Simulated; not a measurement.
Band-structure calculation of Ga2O3

System: Ga2O3 (R-3c, 10 atoms in the cell).
Method: DFT PBE, scalar-relativistic, plane waves, PAW, no spin polarisation.

The structure derives from an entry of the Crystallography Open Database. Figures and captions count atoms from 1; the log counts them from 0 in places.

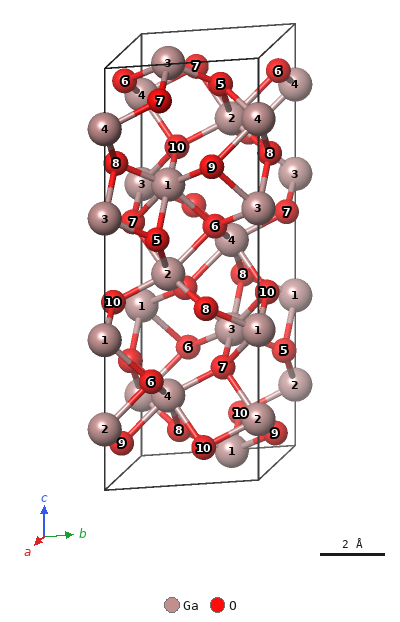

*The input geometry (ball-and-stick view of the cell 3 times as large as that of the calculation, set on its symmetry axes, seen slightly off an axis; atoms are numbered from 1 in the order of the input).*

Near neighbours in the crystal (not all of them lie inside the picture): Ga has 6 O at 1.95 to 2.11 Å; O has 4 Ga at 1.95 to 2.11 Å.

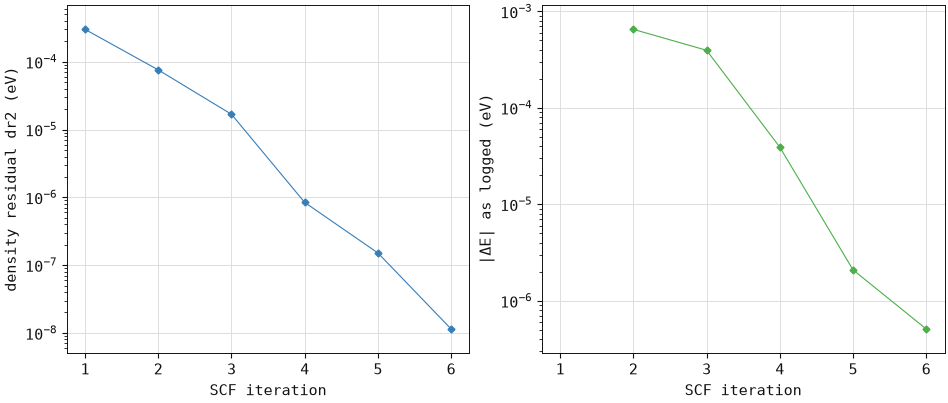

*Convergence of the self-consistent field: density residual dr2 and size of the energy change against the SCF iteration.*

The residual falls at every step.

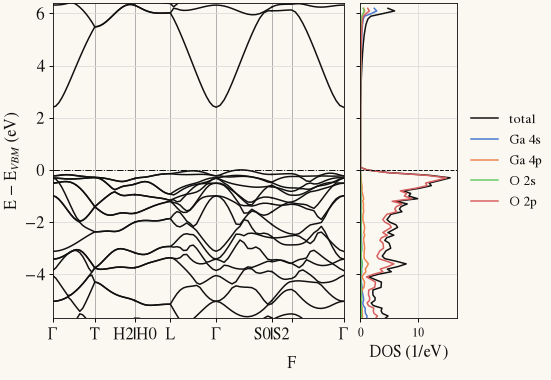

*Band structure along Γ–T–H2|H0–L–Γ–S0|S2–F–Γ and density of states (projected on Löwdin-orthogonalised atomic shells), with energies from the valence-band top.*

There is a gap of 2.40 eV on this path, indirect, from between Γ and S0 to Γ.

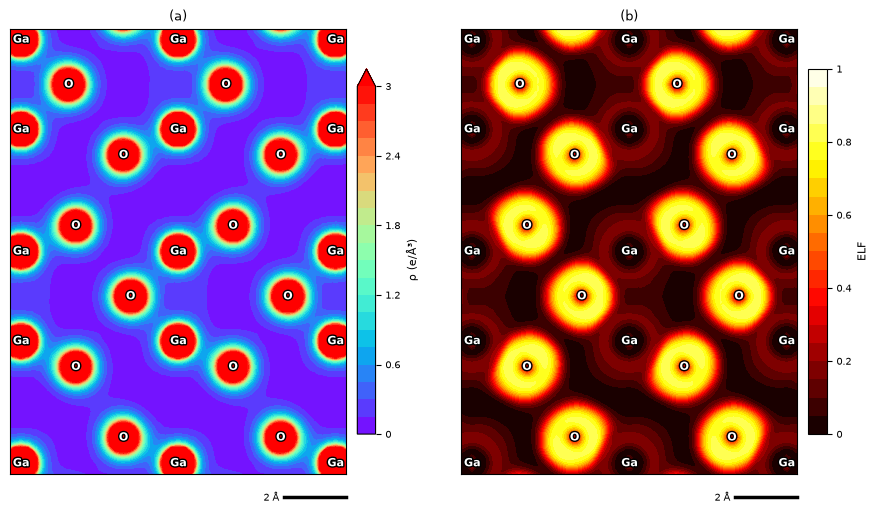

*(a) valence charge density (pseudo); (b) ELF on the (010) plane of the conventional cell.*

Ga–O (1.95 Å): the density is about 0.66 e/Å³ at the midpoint; the ELF is about 0.35 at the midpoint. Ga–O (2.11 Å): the density is about 0.47 e/Å³ at the midpoint; the ELF is about 0.25 at the midpoint. Away from the nuclei the density in this plane falls to 0.03 e/Å³ at its lowest. In a PAW calculation such maps are meaningful between the atoms, not at the nuclei.

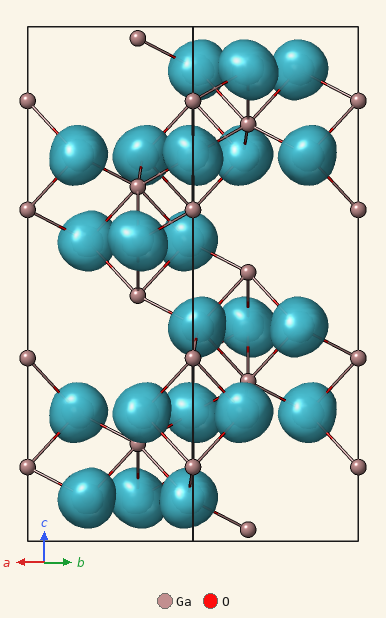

*Isosurface of the ELF at 0.75 (cyan), seen along [110]. Core shells and regions of very low density are left out. Sticks mark near contacts. The outline is the cell set on symmetry axes.*

Values along some short contacts: Ga–O (1.95 Å): the ELF is about 0.35 at the midpoint. Ga–O (2.11 Å): the ELF is about 0.25 at the midpoint.

These pictures come from the run below.

**Input**
```yaml
crystal:
  lattice:
    - [2.528721336, 1.459957944, 4.5410699527]
    - [-2.528721336, 1.459957944, 4.5410699527]
    - [0.0, -2.919915888, 4.5410699527]
  atoms:
    - { symbol: Ga, position: [0.3558685514, 0.3558685514, 0.3558685514] }
    - { symbol: Ga, position: [0.1441314486, 0.1441314486, 0.1441314486] }
    - { symbol: Ga, position: [0.6441314486, 0.6441314486, 0.6441314486] }
    - { symbol: Ga, position: [0.8558685514, 0.8558685514, 0.8558685514] }
    - { symbol: O, position: [0.5531736383, 0.9468263617, 0.25] }
    - { symbol: O, position: [0.25, 0.5531736383, 0.9468263617] }
    - { symbol: O, position: [0.9468263617, 0.25, 0.5531736383] }
    - { symbol: O, position: [0.4468263617, 0.0531736383, 0.75] }
    - { symbol: O, position: [0.75, 0.4468263617, 0.0531736383] }
    - { symbol: O, position: [0.0531736383, 0.75, 0.4468263617] }
basis:
  ecutwfc: 420
kpoints:
  mp_grid: { grid: [9, 9, 9] }
  band_path:
    path:
      - [[0.0, 0.0, 0.0], [0.5, 0.5, 0.5], [0.76442479, 0.23557521, 0.5]]
      - [[0.5, -0.23557521, 0.23557521], [0.5, 0.0, 0.0], [0.0, 0.0, 0.0], [0.3677876, -0.3677876, 0.0]]
      - [[0.6322124, 0.0, 0.3677876], [0.5, 0.0, 0.5], [0.0, 0.0, 0.0]]
    npoints: 14
hamiltonian:
  xc: pbe
scf:
  occupations: { method: gaussian, width: 0.02 }
  n_extra_bands: 25
output:
  forces: true
  stress: true
  eigenvalues: true
  populations: true
  dos: { projected: true, de: 0.02, nscf_kmesh: { grid: [14, 14, 14] } }
  bader: true
  write_density: true
  write_potential: true
  elf: true
  volumetric_format: npy
```

Run as:
```bash
dft run input.yaml --threads 4 --pin off --max-ram 10240MiB --backend cpu --events-out ev --progress --plain --runs-dir out
```

**Output**
```
scf.n_extra_bands = 25 over 44 filled bands (N_el = 88.0): the run solves 69 bands
Engine: dft, aarch64-unknown-linux-gnu
Pseudopotentials: kind: paw
Pseudopotential: Ga, paw, valence charge 13, recommended cutoff 420 eV (normal), Ga.paw
Pseudopotential: O, paw, valence charge 6, recommended cutoff 420 eV (normal), O.paw
Functional definition: PBE
  parameter kappa = 0.804
  parameter beta = 0.06672455060314922
  exchange = pbe_x(kappa = kappa, mu = beta*pi^2/3)
  correlation = pbe_c(beta = beta)
Crystal: 10 atoms, lattice volume = 100.589 Å³
Basis set: ecut = 420 eV, 1929 PW (Γ), exchange–correlation on 80×80×80 points (8 copies of the dense FFT grid, shifted against one another)
Bands: 69, of which v1, the nominal top of the filled ones, is band 44 counted from 1 (43 counted from 0)
Symmetry: 12 space group operations
Space group: R-3c (ITA 167), of the structure as read, at distance tolerance 4.7e-5 Å
k-points: 85 of 729
Non-local potential: Ga, projectors of the file, l = 0: 2, l = 1: 2, l = 2: 3, l = 3: 1
Non-local potential: O, projectors of the file, l = 0: 2, l = 1: 2, l = 2: 1
PAW form: soft (Blöchl's): semilocal exchange-correlation on the pseudo side does not see the compensation charge
PAW one-centre angular grid: Ga, 590 points (default); XC on 64 Gauss nodes
PAW one-centre angular grid: O, 110 points (default); XC on 64 Gauss nodes
Initial density: superposition of atomic densities (neutral atoms: chi_scale 0, normalization atom), corrected by the library's trained network
Initial wavefunctions: pseudopotential atomic-orbital guess
Functional: x = pbe(κ = 0.804, μ = 0.2195149727645171), c = pbe(β = 0.06672455060314922)
SCF iter   1: F=—  HF=-18539.813193 eV  |F-HF|=—  |Δ(HF+E_count)|=         —  Δρ=1.07e-3  dr2=3.01e-4  ethr=1.77e-3  ⟨swp⟩=5.9  Hψ=24115  notcnv=0  defer=99
preconditioner: auto → Resta (q_TF=auto, 2.668 Å⁻¹)  ε∞=3.5  [insulator: Δε(μ)=2.411 eV  Ē_g=21.862 eV  σ=0.020 eV  W_gap=1.00  n_scr=26 (ndim 8)  ℏωp=34.7 eV  f_vac=0.017  D(μ)=0.00/eV (n_scr^D=0)  ε∞_Penn≈3.5]
SCF iter   2: F=—  HF=-18539.813844 eV  |F-HF|=—  |Δ(HF+E_count)|=   6.51e-4  Δρ=5.80e-4  dr2=7.59e-5  ethr=3.42e-7  ⟨swp⟩=2.9  Hψ=10967  notcnv=0  defer=626
SCF iter   3: F=—  HF=-18539.814238 eV  |F-HF|=—  |Δ(HF+E_count)|=   3.95e-4  Δρ=2.15e-4  dr2=1.68e-5  ethr=8.63e-8  ⟨swp⟩=2.0  Hψ=7937  notcnv=0  defer=626
SCF iter   4: F=—  HF=-18539.814277 eV  |F-HF|=—  |Δ(HF+E_count)|=   3.91e-5  Δρ=4.26e-5  dr2=8.41e-7  ethr=1.91e-8  ⟨swp⟩=2.0  Hψ=7907  notcnv=0  defer=626
SCF iter   5: F=—  HF=-18539.814280 eV  |F-HF|=—  |Δ(HF+E_count)|=   2.09e-6  Δρ=1.61e-5  dr2=1.51e-7  ethr=9.56e-10  ⟨swp⟩=2.0  Hψ=7855  notcnv=0  defer=626
SCF iter   6: F=-18539.814280 eV  HF=-18539.814280 eV  |F-HF|=1.01e-9  |Δ(HF+E_count)|=   5.09e-7  Δρ=4.13e-6  dr2=1.14e-8  ethr=1.14e-10  ⟨swp⟩=13.5  Hψ=42864  notcnv=0
SCF 1 converged in 6 iterations: F = -18539.814280 eV  dr2 = 1.14e-8
  greatest PAW one-centre occupation: 0.998 electrons in one spin orbital (limit 2), on the Ga atom at site 2 (counted from 0), in its partial waves of l = 2
NSCF: frozen V_eff on 101 k-points
NSCF: frozen V_eff on 288 k-points
SCF converged after 6 iterations
Free energy (F): -18539.814280 eV
Harris-Foulkes:  -18539.814280 eV  (|F-HF|=1.01e-9)
Internal energy: -18539.814280 eV  (E = F + TS)
E sigma→0 (E₀):  -18539.814280 eV
Fermi energy:    9.791297 eV
--- Per-component energies (eV) ---
  E_band       = -38.787119
  E_kinetic    = 1517.076445
  E_local      = -8663.053504  (includes V_loc(G=0)·N_el)
  E_nonlocal   = 2022.688677
  E_hartree    = 3901.997576
  E_xc         = -711.189691
  E_vxc        = -788.853181  (∫ρ·V_xc dr)
  E_paw        = -8946.010453  (= ΣΔE_a)
  E_vpaw       = -1930.658775  (= ΣTr[D̂ρ^β])
  E_aug_tail   = 0.014256  (compensation charges beyond the density's cutoff)
  E_ewald      = -7661.337587
  E_smearing   = -0.000000  (= −TS)
  E_closure    = 0.000000  (closes the sum)
  Σ components = -18539.814280   (vs F -18539.814280, Δ=0.00e0)
--- Forces (eV/Å), atoms counted from 1 ---
  atom   1  Ga    -0.00000000    -0.00000000    -0.00475114
  atom   2  Ga    -0.00000000     0.00000000     0.00475114
  atom   3  Ga     0.00000000     0.00000000     0.00475114
  atom   4  Ga     0.00000000    -0.00000000    -0.00475114
  atom   5  O     -0.00441497     0.00000000     0.00000000
  atom   6  O      0.00220749    -0.00382348     0.00000000
  atom   7  O      0.00220749     0.00382348    -0.00000000
  atom   8  O      0.00441497    -0.00000000     0.00000000
  atom   9  O     -0.00220749     0.00382348     0.00000000
  atom  10  O     -0.00220749    -0.00382348    -0.00000000
  max |Σ_I F_I| component: 1.30e-17 eV/Å
--- Stress (GPa, compression-positive) ---
        0.037786       0.000000       0.000000
        0.000000       0.037786       0.000000
       -0.000000       0.000000       0.003331
  P = ⅓ Tr σ = 0.0263 GPa (0.263 kbar)
--- Band table (eV; the first three rows and the last of 85) ---
  k-point 0: bands = ["-10.0735", "-8.2343", "-8.2343", "-8.1986", "-8.1837", "-8.1837", "-4.1435", "-4.1435", "-4.0641", "-4.0641", "-4.0026", "-3.9681", "-3.9299", "-3.9299", "-3.8999", "-3.8999", "-3.8569", "-3.8569", "-3.7884", "-3.7877", "-3.7877", "-3.7864", "-3.5594", "-3.5594", "-3.0039", "-3.0039", "1.5906", "2.2745", "3.5561", "3.5561", "4.5456", "4.7384", "5.1734", "5.1734", "5.4728", "7.6015", "7.6015", "8.0853", "8.0853", "8.2800", "8.2800", "8.2888", "8.3652", "8.3652", "10.9988", "14.9156", "15.1704", "17.1156", "18.4496", "18.4603", "18.4603", "19.3031", "19.5032", "19.5032", "20.5669", "21.2841", "21.2841", "21.8501", "22.2111", "22.2111", "24.9198", "24.9198", "24.9220", "26.3280", "26.9491", "27.8658", "27.8658", "28.9091", "28.9091"]
  k-point 1: bands = ["-10.0208", "-8.2767", "-8.2360", "-8.2356", "-8.1895", "-8.1702", "-4.1369", "-4.1362", "-4.0627", "-4.0601", "-4.0026", "-3.9704", "-3.9271", "-3.9264", "-3.9042", "-3.9006", "-3.8628", "-3.8587", "-3.7948", "-3.7898", "-3.7868", "-3.7611", "-3.5739", "-3.5584", "-3.0524", "-3.0180", "1.6606", "2.2460", "3.3419", "3.7904", "4.3316", "5.0243", "5.0715", "5.4969", "5.7938", "7.2244", "7.5734", "7.8840", "8.0267", "8.0776", "8.1256", "8.2350", "8.4194", "8.4731", "11.4397", "14.8683", "15.3332", "16.9514", "17.8149", "18.4445", "18.9856", "19.0469", "19.7045", "19.9450", "20.4866", "21.1799", "21.2432", "21.7764", "22.1486", "22.2647", "24.3675", "24.9275", "25.1206", "26.1977", "26.9763", "27.1992", "27.6107", "27.8034", "28.9825"]
  k-point 2: bands = ["-9.8673", "-8.4410", "-8.2547", "-8.2442", "-8.2005", "-8.1749", "-4.1201", "-4.1156", "-4.0555", "-4.0539", "-4.0018", "-3.9720", "-3.9241", "-3.9219", "-3.9125", "-3.9101", "-3.8695", "-3.8615", "-3.8108", "-3.7930", "-3.7849", "-3.6921", "-3.6140", "-3.5513", "-3.1700", "-3.0664", "1.8604", "2.2659", "2.9722", "4.1608", "4.3067", "5.0345", "5.6207", "6.0363", "6.3032", "6.4753", "7.3069", "7.3436", "7.7370", "7.9845", "8.0342", "8.0907", "8.4213", "8.5539", "12.3507", "14.7742", "15.5732", "16.5368", "17.3719", "18.0908", "19.1935", "19.5257", "20.1171", "20.1286", "20.3748", "21.0220", "21.0855", "21.6259", "22.0364", "22.4406", "23.8455", "24.8160", "25.1859", "25.2865", "26.2429", "26.3267", "27.4656", "28.1765", "28.7534"]
  k-point 84: bands = ["-9.2697", "-9.1688", "-8.2589", "-8.2294", "-8.2180", "-8.1937", "-4.0869", "-4.0788", "-4.0589", "-4.0502", "-4.0495", "-4.0399", "-3.9500", "-3.9457", "-3.9429", "-3.9336", "-3.8124", "-3.8106", "-3.8029", "-3.7920", "-3.7369", "-3.7296", "-3.5279", "-3.5057", "-3.2389", "-3.2050", "2.5825", "2.6350", "3.9991", "4.1890", "4.6420", "5.0239", "5.0576", "5.1933", "6.1978", "6.2804", "6.8553", "6.9855", "7.4243", "7.5715", "8.1444", "8.1523", "8.2702", "8.2851", "14.1288", "14.3250", "15.9917", "16.1760", "17.6449", "17.7939", "19.2337", "19.3382", "20.3306", "20.4295", "21.1113", "21.1907", "21.2695", "21.3918", "21.5984", "21.6127", "23.6038", "23.7252", "25.1003", "25.1933", "25.4740", "25.5190", "28.2619", "28.4846", "29.6859"]
--- Löwdin populations: 10 sites ---
  site symbol       q [e]
     0     Ga     11.9871
     1     Ga     11.9871
     2     Ga     11.9871
     3     Ga     11.9871
     4      O      6.6330
     5      O      6.6330
     6      O      6.6330
     7      O      6.6330
     8      O      6.6330
     9      O      6.6330
  spilling = 0.002880 (of n_electrons = 88.000000)
--- Bader charges: 10 sites ---
  site symbol  charge [e]  shift [e]
     0     Ga      1.8929     0.0101
     1     Ga      1.8929     0.0101
     2     Ga      1.8929     0.0101
     3     Ga      1.8929     0.0101
     4      O     -1.2619     0.0068
     5      O     -1.2619     0.0068
     6      O     -1.2619     0.0068
     7      O     -1.2619     0.0068
     8      O     -1.2619     0.0068
     9      O     -1.2619     0.0068
  estimated error of the sums over rays = 3.3e-4 e
```

**File bader_charges.tsv**
```
# site	symbol	x_ang	y_ang	z_ang	partial_charge_e	electrons	volume_ang3	relative_density_drop	shared_charge_e	partial_wave_shift_e
# quadrature_error_electrons = 3.3e-4
0	Ga	0.0000	0.0000	4.8481	1.89291	29.10709	7.70	-	1.89291	0.01013
1	Ga	0.0000	0.0000	1.9635	1.89292	29.10708	7.70	-	1.89292	0.01013
2	Ga	0.0000	0.0000	8.7751	1.89290	29.10710	7.70	-	1.89290	0.01013
3	Ga	0.0000	0.0000	11.6597	1.89290	29.10710	7.70	-	1.89290	0.01013
4	O	-0.9954	1.4600	7.9469	-1.26195	9.26195	11.63	-	-1.26195	0.00675
5	O	-0.7666	-1.5921	7.9469	-1.26195	9.26195	11.63	-	-1.26195	0.00675
6	O	1.7621	0.1321	7.9469	-1.26194	9.26194	11.63	-	-1.26194	0.00675
7	O	0.9954	-1.4600	5.6763	-1.26193	9.26193	11.63	-	-1.26193	0.00675
8	O	0.7666	1.5921	5.6763	-1.26193	9.26193	11.63	-	-1.26193	0.00675
9	O	-1.7621	-0.1321	5.6763	-1.26193	9.26193	11.63	-	-1.26193	0.00675
```

**File populations.tsv**
```
# site	symbol	l	j	q
# orbitals = lowdin
# n_electrons = 88.000000
# spilling = 0.002880
0	Ga	0_4S	-	0.741107
0	Ga	1_4P	-	1.254277
0	Ga	2_3D	-	9.991692
1	Ga	0_4S	-	0.741107
1	Ga	1_4P	-	1.254277
1	Ga	2_3D	-	9.991692
2	Ga	0_4S	-	0.741107
2	Ga	1_4P	-	1.254277
2	Ga	2_3D	-	9.991692
3	Ga	0_4S	-	0.741107
3	Ga	1_4P	-	1.254277
3	Ga	2_3D	-	9.991692
4	O	0_2S	-	1.671817
4	O	1_2P	-	4.961223
5	O	0_2S	-	1.671817
5	O	1_2P	-	4.961223
6	O	0_2S	-	1.671817
6	O	1_2P	-	4.961223
7	O	0_2S	-	1.671817
7	O	1_2P	-	4.961223
8	O	0_2S	-	1.671817
8	O	1_2P	-	4.961223
9	O	0_2S	-	1.671817
9	O	1_2P	-	4.961223
```

**Summary**

- outcome: converged
- space group (tolerance 0.01 Å): R-3c (167)
- electrons treated: 88
- free energy: −18539.8143 eV
- Fermi energy: 9.791 eV
- gap on the k-point mesh: 2.42 eV
- gap on the band path: 2.40 eV
- pressure: 0.03 GPa
- largest force (length of the vector): 0.005 eV/Å
- hardware: 4 threads of Arm Neoverse V1, 24 GiB of memory available, shared host
- wall time: 68 s (CPU time 4.5 min)
- peak memory: 1.3 GiB
